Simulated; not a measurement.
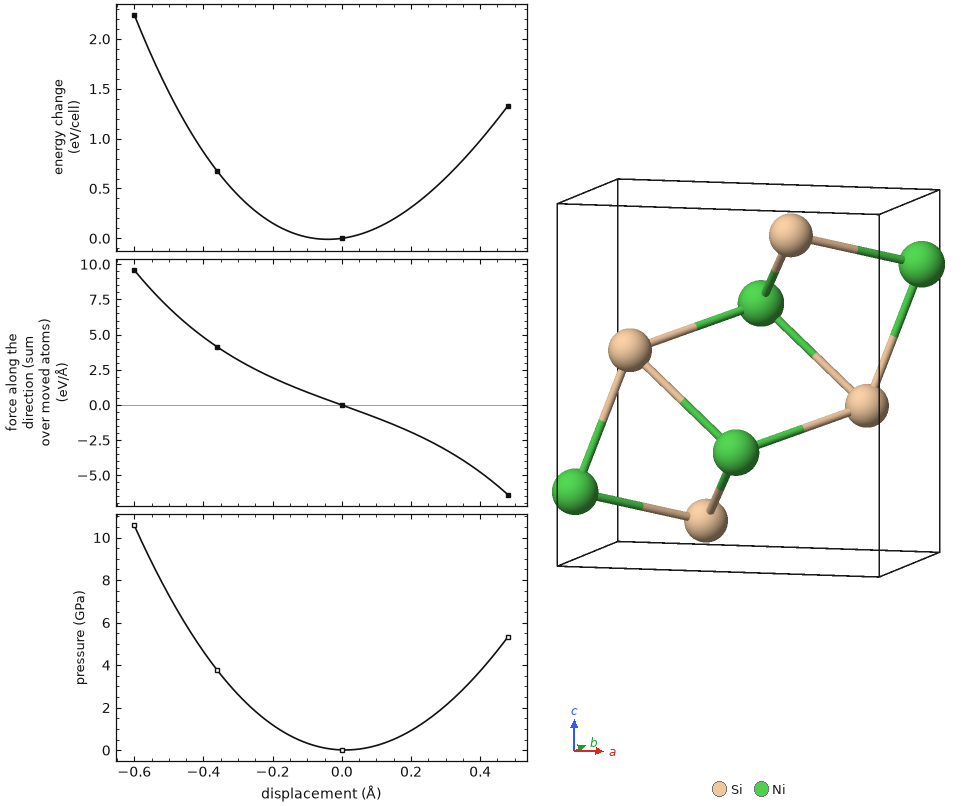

Figure. Energy change, force along the direction (sum over moved atoms) and pressure against displacement for SiNi, space group Pnma (No. 62). The cell is drawn beside the plot.

The energy rises on both sides of the starting structure, which is therefore a minimum along this path. The energy change is 2.24 eV/cell at displacement −0.60 Å and 1.33 eV/cell at 0.48 Å; the lowest computed point is at displacement 0.00 Å (0.00 eV/cell). The force along the direction (sum over moved atoms) falls from 9.6 eV/Å at displacement −0.60 Å to −6.4 eV/Å at 0.48 Å, and changes sign near 0.00 Å. The pressure goes from 10.6 GPa at displacement −0.60 Å to 5.3 GPa at 0.48 Å, not monotonically, with a low of 0.0 GPa at 0.00 Å.

Calculation: one atom of a crystal moved along a line, all else fixed, by plane-wave density functional theory with PAW datasets, free energies less that of the undisturbed cell, pressure positive in compression; scalar-relativistic. Level: PBE, no spin polarisation.

- wave cutoff: 420 eV
- k mesh: 8×12×8
- occupations: Gaussian
- smearing width: 0.15 eV
- k shift: (0, 0, 0) (mesh steps)
- start: relaxed
- moved atom: 1
- direction: (0.7071, 0.7071, 0) (Cartesian unit vector)

Structure:
```xyz
8
Lattice="5.1541 0.0000 0.0000 0.0000 3.3755 0.0000 0.0000 0.0000 5.6197" Properties=species:S:1:pos:R:3 pbc="T T T"
Si    1.6557    2.5316    0.4725
Si    0.9213    0.8439    3.2824
Si    4.2328    2.5316    2.3374
Si    3.4984    0.8439    5.1472
Ni    0.0424    0.8439    1.0592
Ni    2.5347    2.5316    3.8691
Ni    2.6194    0.8439    1.7506
Ni    5.1117    2.5316    4.5605
```

Keep in mind: no spin polarisation, a magnetic state may lie lower.

Timing: 4 of the runs behind this (PBE single point; inputs of 8 atoms) needed 81 to 83 s of wall time each, on 2 threads of Arm Neoverse V2 or Intel Xeon at 2.5 GHz (Skylake/Cascade Lake). Launch command: `dft run input.yaml --threads 2 --pin off --max-ram 5120MiB --backend cpu --events-out ev --progress --plain --runs-dir out`. The hosts were shared, so the times are rough. The program was a development build.
